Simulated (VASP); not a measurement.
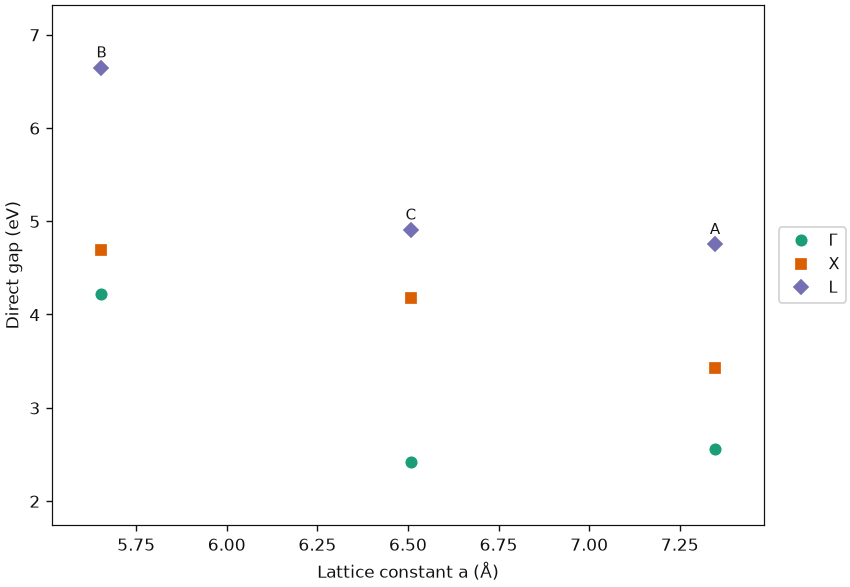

Direct gap at each named k point, for three antifluorite-type crystals against the lattice constant, each in the cell that this method relaxed. All by VASP with PBEsol, without spin-orbit coupling, no moments; potentials: VASP PAW PBE potentials, release 64 (Li_sv, S); VASP PAW PBE potentials, release 64 (Na_pv, S); VASP PAW PBE potentials, release 64 (K_sv, S).

**Which letter is which compound? They are Li2S, Na2S and K2S.**

A is K2S; B is Li2S; C is Na2S.

**How does the value at Γ change from Li to K?**

Li2S 4.22, Na2S 2.42 and K2S 2.56 eV: it doesn't move in one direction down the group.

| compound | a (Å) | k mesh | Γ (eV) | X (eV) | L (eV) | smallest gap found (eV) |
| --- | --- | --- | --- | --- | --- | --- |
| Li2S | 5.654 | 8×8×8 | 4.22 | 4.69 | 6.65 | 3.20 |
| Na2S | 6.507 | 8×8×8 | 2.42 | 4.18 | 4.91 | 2.41 |
| K2S | 7.347 | 6×6×6 | 2.56 | 3.42 | 4.75 | 2.34 |

The PAW data sets were made with another functional. LDA, GGA and most meta-GGA functionals understate gaps. The cell was derived from a database entry in an earlier step, so it needn't be the measured one. In Li2S and K2S the smallest gap is indirect or lies off these points.

Timing: 3 timed runs behind this (PBEsol cell relaxation; inputs of 3 atoms) needed 24 s to 2.4 min of wall time each, on one MPI rank of Intel Xeon Platinum 8488C (Sapphire Rapids). Launch command: `mpirun -np 1 vasp_std > vasp.out`. The hosts were shared with other jobs, which can slow a run.
